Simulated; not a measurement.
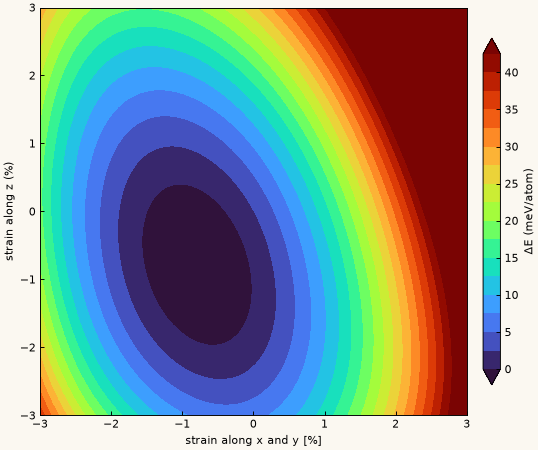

Energy landscape of TiC (Fm-3m, No. 225; 2 atoms in the cell). 
- The cell is strained homogeneously, by one strain along x and y and another along z, with fractional coordinates fixed (x, y and z along the cube axes).
- The first coordinate is: strain along x and y; the second: strain along z.
- Grid: 5 × 5 points.
- Points are written as (first, second).
- Energies: meV/atom, counted from the lowest grid point.
- The reference cell is the one listed in the database, not relaxed at this level.
- Level of theory: DFT PBEsol, scalar-relativistic, plane waves, PAW. Settings: cutoff 420 eV, k-mesh 18×18×18, gaussian smearing 0.15 eV, no spin polarisation.

Drawn: filled contours, one colour for all values above the top of the scale. Between grid points the surface is interpolated. 

### Describe this landscape.

The lowest grid point is at (−1.5 %, 0.0 %). The bottom of the well lies between grid points, at about (−0.8 %, −0.8 %), about 2.3 meV/atom lower on the interpolated surface. No other kind of well shows on this grid. The highest grid point, (3.0 %, 3.0 %), lies 95.1 meV/atom above the lowest. Round the minimum the valley is somewhat tilted: raising strain along x and y shifts the best value of strain along z downwards (coupling k₁₂/√(k₁₁k₂₂) about 0.3).

Grid values (meV/atom):

```tsv
strain along z ↓, strain along x and y →	−3.0	−1.5	0.0	1.5	3.0
3.0	29.1	17.7	26.7	53.4	95.1
1.5	20.5	5.8	11.6	35.0	73.4
0.0	18.2	0.0	2.4	22.4	57.6
−1.5	23.1	1.4	0.3	17.0	48.8
−3.0	36.7	11.3	6.7	19.8	48.3
```
